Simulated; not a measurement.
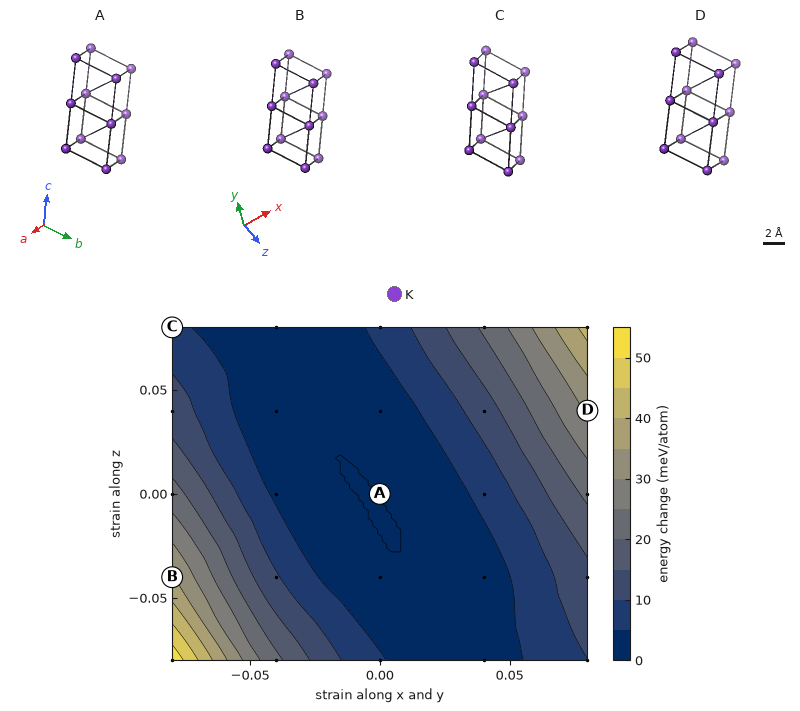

Energy scan for crystalline K (Im-3m), in which the cell is strained equally along x and y and separately along z, with the atoms kept at their fractional coordinates. x, y and z are the Cartesian axes of the input. The map is interpolated between the computed points (dots). The lettered frames are marked on it. A ball-and-stick model of the cell of the calculation, repeated 1 × 1 × 2 with one cell outlined, seen slightly off an axis.

Theory: DFT PBEsol, scalar-relativistic, plane waves, PAW. Set-up: plane-wave cutoff 420 eV; k-point mesh 14 × 14 × 14; occupations gaussian; smearing width 0.15 eV; no spin polarisation. Energies (free energies at the smearing named) are counted from the cell as listed in its source, which wasn't relaxed.

### What does the map show?

In pairs of (strain along x and y; strain along z): the lowest computed point lies at (0.000, 0.000) (0.0 meV/atom), the highest at (−0.080, −0.080) (53.7 meV/atom). The valley is tilted: raising the in-plane strain is made harder by raising the strain along z. Over the ranges scanned the energy rises more along the first axis, the in-plane strain. The pressure runs from −0.6 GPa at (0.080, 0.080) to 1.4 GPa at (−0.080, −0.080). The frames lie at A (0.000, 0.000): 0.0 meV/atom, B (−0.080, −0.040): 35.5 meV/atom, C (−0.080, 0.080): 6.1 meV/atom, D (0.080, 0.040): 30.7 meV/atom.

Cost: 25 of the runs behind this (PBEsol single point) took 2.6 to 12 s of wall time each (median 7.5 s), on one thread of Arm Neoverse V1. Launch command: `dft run input.yaml --threads 1 --pin off --max-ram 2560MiB --backend cpu --events-out ev --progress --plain --runs-dir out`. The hosts were shared, and the program was a development build.
